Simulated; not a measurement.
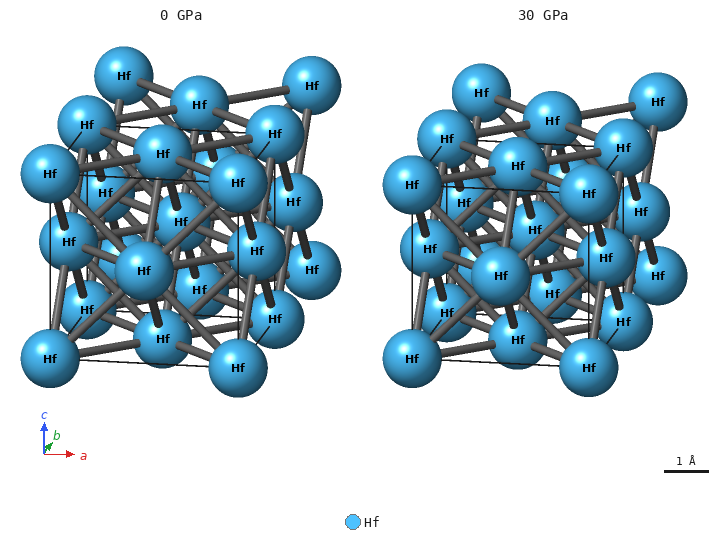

Crystalline Hf (set up in Fm-3m), relaxed (cell and atoms) at several target pressures. The picture shows the first and the last member. A ball-and-stick model of the conventional cell (4 times the calculation's cell), repeated 1 × 2 × 1 with one cell outlined, seen slightly off an axis. Lengths and directions refer to the drawn axes.

Computed with an electronic-structure code: LDA, built-in PAW. Settings: plane-wave cutoff 420 eV; k-point mesh 10 × 10 × 10; occupations fermi-dirac; smearing width 0.05 eV; no spin polarisation; cell and atoms relaxed; force threshold 0.01 eV/Å.

```csv
pressure (GPa),volume (Å³/atom),a (Å)
0,20.759,4.363
2,20.429,4.339
5,19.971,4.307
10,?,?
20,18.123,4.170
30,17.212,4.099
```

> One row is withheld. What does the calculation give there?

Murnaghan's form V = V₀(1 + B′P/B₀)^(−1/B′), with V₀ = 20.759 Å³ from the row at zero pressure, fits the other rows with B₀ = 121 GPa and B′ = 2.83 (largest miss 0.008 Å³). At 10 GPa it gives 20.759 × (1 + 2.83 × 10/121)^(−1/2.83) = 19.273 Å³ per atom. The calculation gives 19.276 Å³/atom (a = 4.256 Å). The estimate is 0.003 Å³/atom too low. From the first member to the last: Hf–Hf 3.085 → 2.898 Å.

The whole series:

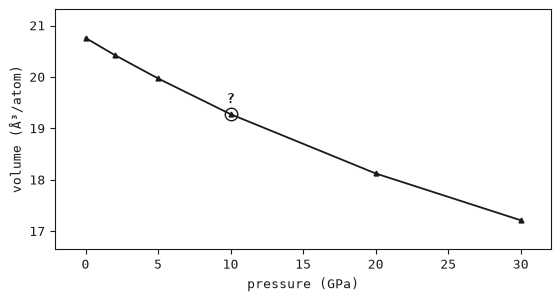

Each member starts from this one structure; whether another phase lies lower wasn't checked.

Time and hardware: 6 timed runs behind this (LDA cell relaxation) needed 3.1 to 4.4 s of wall time each (median 3.6 s), on 2 threads of Arm Neoverse V2. Launch command: `dft run input.yaml --threads 2 --pin off --max-ram 5632MiB --backend cpu --events-out ev --progress --plain --runs-dir out`. The hosts were shared, and the program was a development build.
